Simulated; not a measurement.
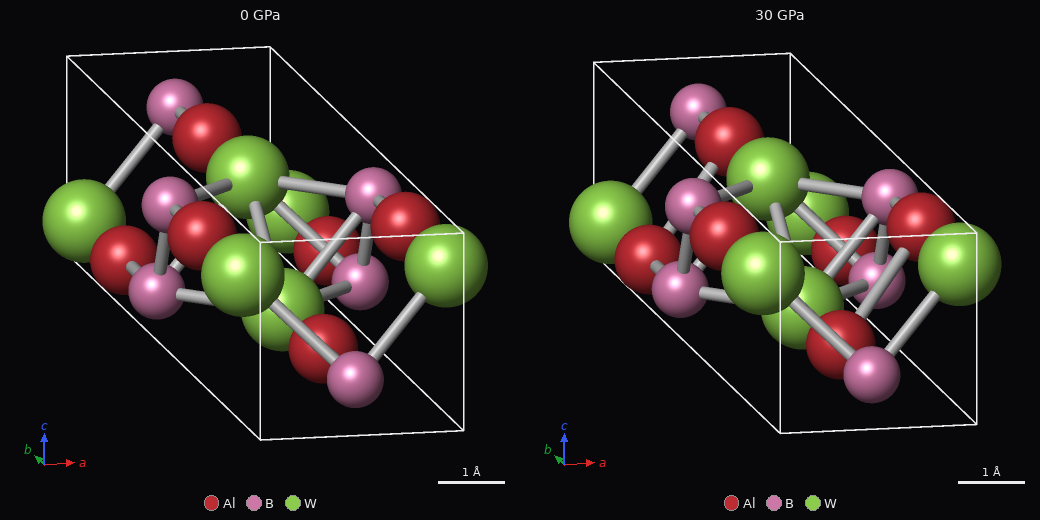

AlBW, space group Cmcm (No. 63), relaxed (cell and atoms) under a series of hydrostatic pressures; the conventional cell is drawn at the lowest and the highest, to one scale (sticks follow a distance rule). The start was a structure listed in the Materials Project. It needn't be the stable form of this composition.

Alike in all runs: unnamed code; functional PBEsol; potentials built-in PAW; cutoff 420 eV; k mesh 9 × 9 × 9 on the run's cell of 6 atoms; occupations fermi-dirac, width 0.05 eV; no spin polarisation; no spin-orbit coupling.

```tsv
pressure (GPa)	volume (Å³/atom)	a (Å)	b (Å)	c (Å)
0.0	11.482	3.192	13.927	3.099
2.0	11.388	3.184	13.882	3.092
5.0	11.254	3.172	13.821	3.081
10.0	?	?	?	?
20.0	10.687	3.118	13.564	3.032
30.0	10.379	3.088	13.426	3.004
```

Question: Fit a third-order Birch-Murnaghan equation to the rows given and use it to fill in the volume that is left out.

Answer: The fit gives V0 = 11.48 Å³/atom, B0 = 239 GPa and B0′ = 4.3, which puts the volume at 10.0 GPa at 11.05 Å³/atom. The run gave volume 11.048 Å³/atom; a 3.153 Å; b 13.727 Å; c 3.063 Å.

Question: Which axis yields most up to 30 GPa?

Answer: The b axis: a −3.3 %, b −3.6 %, c −3.1 %, against −9.6 % in volume.

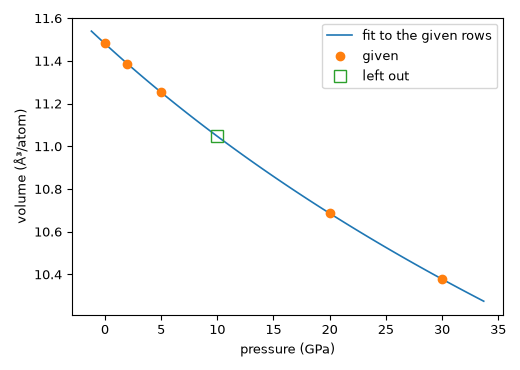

Volume against pressure, with the fit. The structure was kept in its own symmetry, so a change to another phase within this range wouldn't be seen.

Caveat: the plane-wave basis is chosen anew once the cell has moved, so the energies of steps on either side of that aren't comparable; spin-orbit coupling is left out, which matters for W, if less for volumes and forces than for levels.

Time and hardware: 6 timed runs behind this (PBEsol cell relaxation; inputs of 6 atoms) took 43 to 73 s of wall time each (median 54 s), on 2 threads of Arm Neoverse V1. Launch command: `dft run input.yaml --threads 2 --pin off --max-ram 5632MiB --backend cpu --events-out ev --progress --plain --runs-dir out`. The hosts were shared with other jobs. The program was a development build.
